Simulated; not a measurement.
**Geometry relaxation of Si₆H₂O₁₃ (part 3 of 3)**

Si₆H₂O₁₃ (slab, 21 atoms in the cell); DFT PBE+D3(BJ), scalar-relativistic, plane waves, PAW, no spin polarisation; cutoff 420 eV, 3×3×1 k-mesh, Gaussian smearing of 0.05 eV. The structure derives from an entry of the Crystallography Open Database. The input holds or restrains some coordinates. It belongs to a series of runs on one base structure; here: 1 H2O a cell, tilted, over a bridge O-Si site.

Geometry of the input (Å; fractional positions):
```
4.9153  0.0000  0.0000
0.0000  5.4221  0.0000
0.0000  0.0000  26.6637
O  0.7268  0.7798  0.3000
O  0.9311  0.2202  0.3218
Si 0.2331  0.3333  0.3307
Si 0.7331  0.0000  0.3415
O  0.4311  0.1131  0.3505
O  0.2268  0.5536  0.3722
O  0.8421  0.8869  0.3942
Si 0.0339  0.6667  0.4159
O  0.8421  0.4464  0.4377
O  0.2297  0.7729  0.4600
O  0.4340  0.2134  0.4801
Si 0.7357  0.3265  0.4899
Si 0.2364  -0.0036  0.5012
O  0.9352  0.1092  0.5092
O  0.7116  0.5458  0.5320
O  0.3462  0.8785  0.5536
Si 0.4484  0.6032  0.5676
O  0.3070  0.4179  0.6017
O  0.7786  0.5931  0.6522
H  0.8777  0.5105  0.6246
H  0.8377  0.7674  0.6504
```

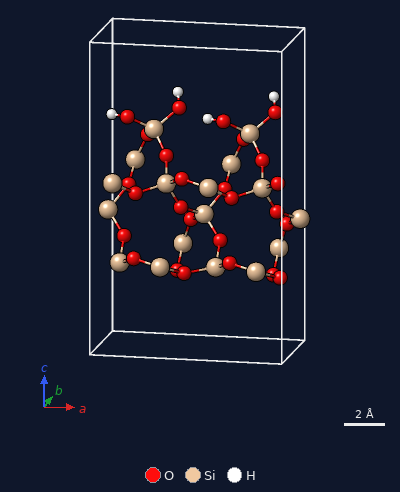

**Figure 1.** The geometry at step 12 of the log (ball-and-stick view of the 2 × 1 repeat of the cell, with the vacuum cut short, seen slightly off an axis).

Trajectory as extended XYZ, continued:
```
21
Lattice="4.9153 0.0000 0.0000 0.0000 5.4221 0.0000 0.0000 0.0000 26.6637" Properties=species:S:1:pos:R:3:forces:R:3 step=6 energy=-11238.95404
O     3.5726    4.2280    8.0000   -0.2463   0.4549   0.5560
O     4.5766    1.1941    8.5796    1.4835   1.5476  -0.4876
Si    1.1456    1.8074    8.8179   -1.0033  -0.1700   2.3479
Si    3.6032    0.0000    9.1063    0.4484  -3.6385  -2.2414
O     2.1189    0.6133    9.3446   -0.9456   1.5361  -0.4241
O     1.1150    3.0015    9.9242    0.5473  -0.4612  -0.9272
O     4.1390    4.8088   10.5109    0.4406   0.2078   1.2326
Si    0.1665    3.6147   11.0905   -0.6217   0.5343   0.2602
O     4.1390    2.4206   11.6701   -0.0150  -0.1722   0.2128
O     1.1394    4.1642   12.2795   -0.0878  -0.1863  -0.1018
O     2.1493    1.1112   12.7944    0.1064   0.0177  -0.1373
Si    3.6174    1.7451   13.0585    0.3685  -0.3988  -0.1117
Si    1.1988   -0.0600   13.3842   -0.2381   0.1715  -0.0781
O     4.6234    0.5565   13.5856   -0.1929   0.2449  -0.0711
O     3.4825    2.8755   14.2150   -0.4278  -0.2591  -0.1857
O     1.8007    4.7788   14.7882   -0.0471   0.0633   0.2349
Si    2.3155    3.3115   15.2935    0.0460  -0.6463   0.1621
O     1.2383    2.3502   15.9325   -0.0142   0.9433  -0.1838
O     3.6812    3.4641   16.5472    0.3643   0.3437   0.4672
H     4.5659    2.9852   16.2896    0.4337  -0.2380  -0.3921
H     3.9962    4.2935   16.9540   -0.3980   0.1048  -0.1323
21
Lattice="4.9153 0.0000 0.0000 0.0000 5.4221 0.0000 0.0000 0.0000 26.6637" Properties=species:S:1:pos:R:3:forces:R:3 step=8 energy=-11239.37706
O     3.5726    4.2280    8.0000   -0.2446   0.4602   0.5672
O     4.5766    1.1941    8.5796    1.4812   1.5442  -0.4840
Si    1.1456    1.8074    8.8179   -1.0005  -0.1629   2.3617
Si    3.6032    0.0000    9.1063    0.4363  -3.6397  -2.2767
O     2.1189    0.6133    9.3446   -0.9418   1.5348  -0.4328
O     1.1150    3.0015    9.9242    0.5462  -0.4640  -0.9615
O     4.1390    4.8088   10.5109    0.4502   0.2169   1.2536
Si    0.1665    3.6147   11.0905   -0.7300   0.3537   0.1422
O     4.1390    2.4206   11.6701    0.0773  -0.0573  -0.1947
O     1.1300    4.1425   12.2841   -0.0638  -0.2941  -0.0715
O     2.1365    1.0714   12.7025    0.2261   0.2956  -0.4466
Si    3.5957    1.6976   13.0071   -0.0678  -0.0112   0.3224
Si    1.1926   -0.0566   13.3525    0.0323  -0.1287   0.0501
O     4.6168    0.5445   13.5520   -0.1797   0.1563   0.0730
O     3.3818    2.7987   14.1810   -0.3914  -0.3152   0.0764
O     1.8707    4.8709   14.7500    0.0506  -0.0488   0.1455
Si    2.3656    3.3977   15.3154   -0.1386   0.2256   0.1259
O     1.1118    2.6802   16.0002    0.5707   0.3323  -0.3359
O     3.7908    3.6247   16.4044   -1.3899   0.6289   0.1349
H     4.7970    3.2150   16.1079    1.2843  -0.4476  -0.0226
H     3.8914    4.4894   16.8432   -0.0061  -0.1819  -0.0268
21
Lattice="4.9153 0.0000 0.0000 0.0000 5.4221 0.0000 0.0000 0.0000 26.6637" Properties=species:S:1:pos:R:3:forces:R:3 step=10 energy=-11240.01406
O     3.5726    4.2280    8.0000   -0.2429   0.4633   0.5760
O     4.5766    1.1941    8.5796    1.4815   1.5438  -0.4822
Si    1.1456    1.8074    8.8179   -0.9940  -0.1695   2.3737
Si    3.6032    0.0000    9.1063    0.4252  -3.6278  -2.2962
O     2.1189    0.6133    9.3446   -0.9410   1.5330  -0.4511
O     1.1150    3.0015    9.9242    0.5434  -0.4379  -0.9541
O     4.1390    4.8088   10.5109    0.4841   0.2180   1.2775
Si    0.1665    3.6147   11.0905   -0.8312   0.2061   0.0770
O     4.1390    2.4206   11.6701    0.1683   0.1348  -0.3938
O     1.1202    4.1267   12.2964   -0.0672  -0.0868   0.1197
O     2.1153    1.0794   12.5925    0.1090   0.1372  -0.2923
Si    3.5607    1.6971   12.9839   -0.2599   0.1529   0.3784
Si    1.1819   -0.0260   13.3146    0.0512   0.0886  -0.1682
O     4.5987    0.5666   13.5416    0.0621   0.0221   0.0801
O     3.2903    2.7857   14.1604   -0.3569  -0.3052   0.2692
O     1.9275    5.0038   14.7078   -0.1471  -0.2644   0.0369
Si    2.4442    3.5533   15.3250    0.3208   0.7551  -0.6387
O     1.1565    2.9398   16.0655    1.2901  -0.8849  -0.0027
O     3.8017    3.8271   16.2953   -1.5053   1.0314   0.6560
H     5.1506    3.3562   16.0621    0.2680  -0.0523  -0.0335
H     3.7241    4.6381   16.8416    0.1430  -0.4613  -0.1316
21
Lattice="4.9153 0.0000 0.0000 0.0000 5.4221 0.0000 0.0000 0.0000 26.6637" Properties=species:S:1:pos:R:3:forces:R:3 step=12 energy=-11240.36497
O     3.5726    4.2280    8.0000   -0.2441   0.4610   0.5692
O     4.5766    1.1941    8.5796    1.4856   1.5491  -0.4851
Si    1.1456    1.8074    8.8179   -0.9918  -0.1830   2.3647
Si    3.6032    0.0000    9.1063    0.4328  -3.6273  -2.2685
O     2.1189    0.6133    9.3446   -0.9466   1.5335  -0.4547
O     1.1150    3.0015    9.9242    0.5483  -0.4079  -0.8949
O     4.1390    4.8088   10.5109    0.4632   0.2333   1.2302
Si    0.1665    3.6147   11.0905   -0.8569   0.2679   0.1417
O     4.1390    2.4206   11.6701    0.1936   0.2546  -0.3706
O     1.1015    4.1474   12.3075   -0.0554  -0.0341  -0.0505
O     2.1030    1.1281   12.5699    0.1579   0.1092   0.0107
Si    3.5466    1.7415   13.0050   -0.2072   0.1129   0.0686
Si    1.1624    0.0223   13.2896    0.0689  -0.0535   0.1665
O     4.5851    0.6099   13.5509   -0.0094  -0.0293   0.0457
O     3.3105    2.8410   14.1750    0.0553  -0.0850   0.2397
O     1.8802    5.0465   14.7016   -0.1862  -0.2911  -0.0955
Si    2.5033    3.6538   15.3256    0.0075   0.4511  -0.2528
O     1.3171    2.8498   16.0768    0.1342  -0.3789  -0.0699
O     3.7149    4.0166   16.3913    0.1252  -0.3273  -0.4415
H     5.3419    3.2582   16.0746   -0.1470   0.0848   0.1301
H     3.5048    4.6855   17.0424   -0.0272   0.3604   0.4162
21
Lattice="4.9153 0.0000 0.0000 0.0000 5.4221 0.0000 0.0000 0.0000 26.6637" Properties=species:S:1:pos:R:3:forces:R:3 step=13 energy=-11240.41808
O     3.5726    4.2280    8.0000   -0.2456   0.4581   0.5616
O     4.5766    1.1941    8.5796    1.4879   1.5515  -0.4874
Si    1.1456    1.8074    8.8179   -0.9953  -0.1838   2.3553
Si    3.6032    0.0000    9.1063    0.4430  -3.6313  -2.2473
O     2.1189    0.6133    9.3446   -0.9496   1.5344  -0.4446
O     1.1150    3.0015    9.9242    0.5533  -0.4098  -0.8785
O     4.1390    4.8088   10.5109    0.4425   0.2400   1.2007
Si    0.1665    3.6147   11.0905   -0.9150   0.2979   0.0966
O     4.1390    2.4206   11.6701    0.0689   0.1337  -0.1320
O     1.0938    4.1543   12.3065    0.0836   0.0646   0.0165
O     2.1099    1.1390   12.6239   -0.0724  -0.0916   0.0842
Si    3.5546    1.7590   13.0275    0.0712   0.0619  -0.0812
Si    1.1567    0.0143   13.3100   -0.0673   0.0579  -0.0180
O     4.5818    0.6114   13.5670    0.0213  -0.0220  -0.0076
O     3.3633    2.8560   14.2035    0.0420  -0.0340   0.0354
O     1.8182    4.9858   14.7274   -0.0858  -0.0297   0.0017
Si    2.5308    3.6533   15.3449    0.0926  -0.1409  -0.1062
O     1.4094    2.7263   16.0813   -0.0723   0.1051   0.0071
O     3.7565    4.0466   16.3811    0.0963   0.1765   0.1874
H     5.4531    3.1638   16.2115   -0.0024  -0.0822  -0.0585
H     3.5650    4.6818   17.0871    0.0032  -0.0557  -0.0859
21
Lattice="4.9153 0.0000 0.0000 0.0000 5.4221 0.0000 0.0000 0.0000 26.6637" Properties=species:S:1:pos:R:3:forces:R:3 step=15 energy=-11240.43211
O     3.5726    4.2280    8.0000   -0.2457   0.4598   0.5625
O     4.5766    1.1941    8.5796    1.4850   1.5493  -0.4868
Si    1.1456    1.8074    8.8179   -0.9993  -0.1769   2.3548
Si    3.6032    0.0000    9.1063    0.4433  -3.6422  -2.2486
O     2.1189    0.6133    9.3446   -0.9480   1.5363  -0.4366
O     1.1150    3.0015    9.9242    0.5445  -0.4490  -0.9133
O     4.1390    4.8088   10.5109    0.4187   0.2313   1.2035
Si    0.1665    3.6147   11.0905   -0.8083   0.3914   0.0469
O     4.1390    2.4206   11.6701    0.0790   0.1175  -0.0726
O     1.1178    4.1674   12.2831    0.0156  -0.0104  -0.0103
O     2.1129    1.1516   12.6788   -0.0203   0.0094   0.0053
Si    3.5739    1.7609   13.0369    0.0006  -0.0195  -0.0017
Si    1.1597    0.0022   13.3180   -0.0171   0.0096   0.0326
O     4.5807    0.5894   13.5610    0.0010   0.0036  -0.0226
O     3.4403    2.8582   14.2226    0.0433  -0.0067  -0.0140
O     1.7906    4.9346   14.7330   -0.0144  -0.0048  -0.0274
Si    2.5811    3.6478   15.3507    0.0254  -0.0204  -0.0276
O     1.4996    2.6779   16.0939   -0.0573  -0.0208  -0.0012
O     3.7828    4.1179   16.3785    0.0951  -0.0563  -0.0282
H     5.5251    3.0724   16.1961   -0.0281   0.0135   0.0035
H     3.5789    4.8179   17.0098   -0.0132   0.0857   0.0820
21
Lattice="4.9153 0.0000 0.0000 0.0000 5.4221 0.0000 0.0000 0.0000 26.6637" Properties=species:S:1:pos:R:3:forces:R:3 step=17 energy=-11240.43393
O     3.5726    4.2280    8.0000   -0.2455   0.4606   0.5640
O     4.5766    1.1941    8.5796    1.4833   1.5473  -0.4861
Si    1.1456    1.8074    8.8179   -1.0007  -0.1718   2.3566
Si    3.6032    0.0000    9.1063    0.4420  -3.6438  -2.2547
O     2.1189    0.6133    9.3446   -0.9464   1.5359  -0.4345
O     1.1150    3.0015    9.9242    0.5402  -0.4641  -0.9341
O     4.1390    4.8088   10.5109    0.4158   0.2282   1.2126
Si    0.1665    3.6147   11.0905   -0.7720   0.4003   0.0254
O     4.1390    2.4206   11.6701    0.0819   0.1180  -0.0451
O     1.1284    4.1685   12.2747   -0.0018  -0.0008   0.0042
O     2.1085    1.1618   12.6870    0.0004   0.0017   0.0024
Si    3.5777    1.7570   13.0371    0.0011  -0.0055   0.0049
Si    1.1633   -0.0006   13.3155   -0.0085  -0.0053  -0.0025
O     4.5790    0.5761   13.5506   -0.0014   0.0010  -0.0046
O     3.4635    2.8500   14.2306   -0.0060  -0.0011  -0.0041
O     1.8007    4.9261   14.7247    0.0009   0.0002  -0.0041
Si    2.5910    3.6411   15.3488    0.0193   0.0076   0.0097
O     1.4959    2.6780   16.0839   -0.0027  -0.0074  -0.0019
O     3.7909    4.1145   16.3827    0.0039   0.0001   0.0025
H     5.5257    3.0836   16.1890   -0.0037   0.0030  -0.0050
H     3.5812    4.8061   17.0251   -0.0003  -0.0041  -0.0057
```

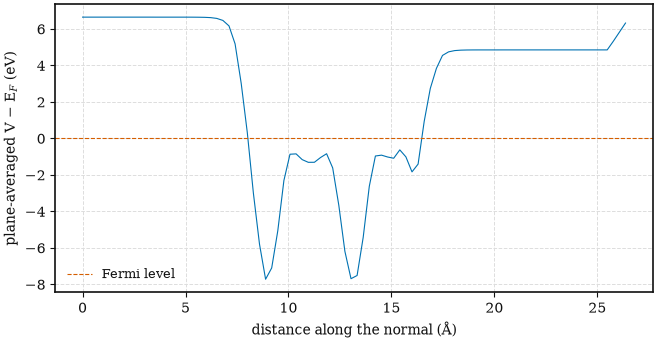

**Figure 2.** Plane average of the electrostatic potential energy of an electron across the cell, from the Fermi level. The vacuum level lies 4.85 eV above the Fermi level on the upper side and 6.65 eV on the lower.

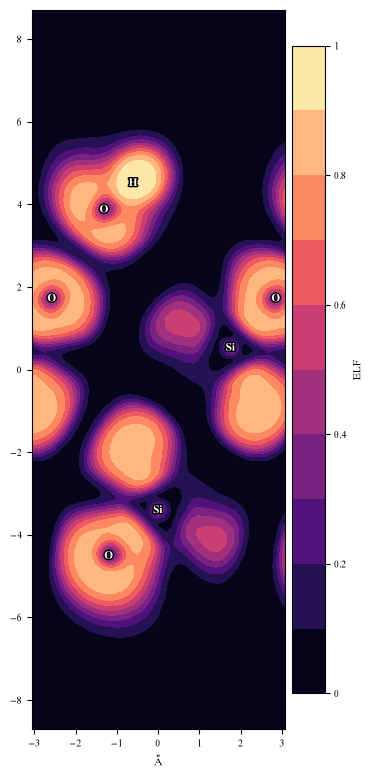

**Figure 3.** Electron localisation function on the (100) plane of the calculation cell, a cut from vacuum to vacuum. The plane passes through O, Si and H nuclei. O–H (0.97 Å): the ELF climbs to about 1 towards the hydrogen, as it does in any bond to H (a covalent bond by its length). Si–O (1.63 Å): the ELF peaks at about 0.85 between the atoms, which marks a shared but strongly polarised pair. The plotted fields are those of the smooth pseudo-waves, so they aren't physical inside the PAW spheres.

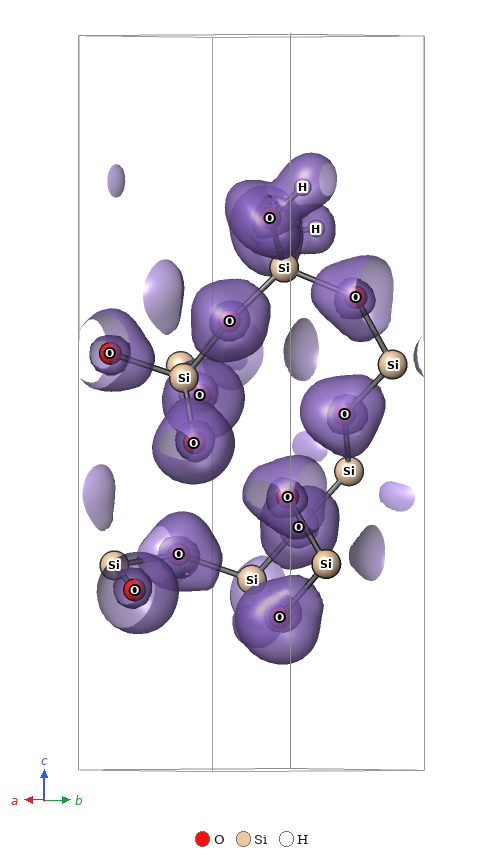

**Figure 4.** Isosurface of the ELF at 0.75 (purple), seen at an oblique angle. Core shells and regions of very low density are left out. Sticks mark near contacts. Counts are for one cell; the picture repeats the cell along the surface. Profiles from the grid: O–H (0.97 Å): the ELF climbs to about 1 towards the hydrogen (a covalent bond by its length).

Results in brief:

```json
{"quantity": "outcome", "value": "converged under the restraints of the input"}
{"quantity": "electrons treated", "value": "104"}
{"quantity": "free energy", "value": "−11240.4339 eV"}
{"quantity": "vacuum level above the Fermi level, top face", "value": "4.85 eV"}
{"quantity": "vacuum level above the Fermi level, bottom face", "value": "6.65 eV"}
{"quantity": "Fermi energy", "value": "−2.187 eV"}
{"quantity": "gap on the k-point mesh", "value": "0.33 eV"}
{"quantity": "final volume", "value": "710.62 Å³"}
{"quantity": "vacuum level above the Fermi level (upper face)", "value": "4.85 eV"}
{"quantity": "largest force (length of the vector) at the end, held atoms and coordinates included", "value": "4.308 eV/Å"}
{"quantity": "wall time", "value": "5 min (CPU time 10 min)"}
{"quantity": "peak memory", "value": "0.96 GiB"}
```

Remarks:

Warnings of the run: the exchange-correlation potential is rough where the density is thin.

Hardware used: 2 threads of Arm Neoverse V2. The host was shared with other jobs. The program was a development build.
